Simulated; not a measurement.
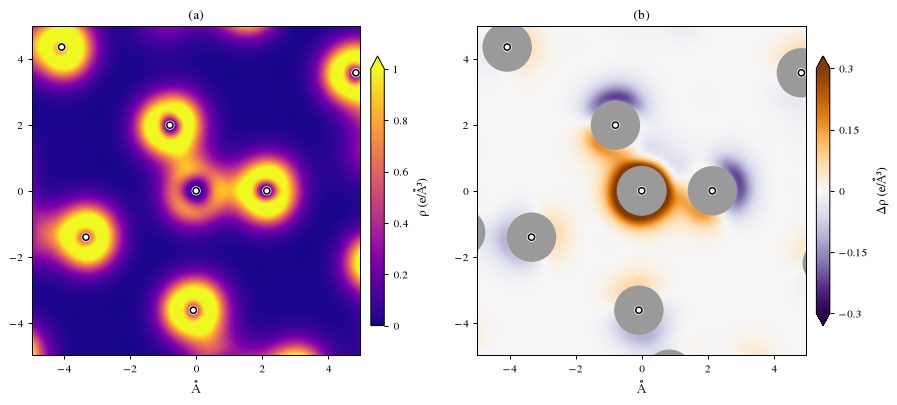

A point defect in SiS2, in a 48-site supercell (relaxed): (a) valence pseudo-density and (b) its difference from the perfect crystal, on a plane through the defect site (centre) and two of its neighbours; periodic copies of the defect may show near the edges. Circles mark nuclei; grey discs cover the cores in (b).

Host space group I-42d; k mesh 2×2×2, Gaussian smearing of 0.05 eV; spin-polarised. The defect started at one place with small seeded moments; other sites and spin states weren't tried.

All numbers below come from DFT PBE, scalar-relativistic, plane waves, PAW.

Question: Which defect is it: a silicon vacancy, P on a silicon site or interstitial H?

Answer: P on a silicon site: the site holds an atom whose density differs from that of its host twins. Counted by group (filled d shells left out), the cell holds 1 valence electron more than the perfect one, and a moment of 1.0 μB.

Run times: 4.1 min (neutral defect) and 10 s (perfect supercell), on 4 threads of Arm Neoverse V1 (shared host).
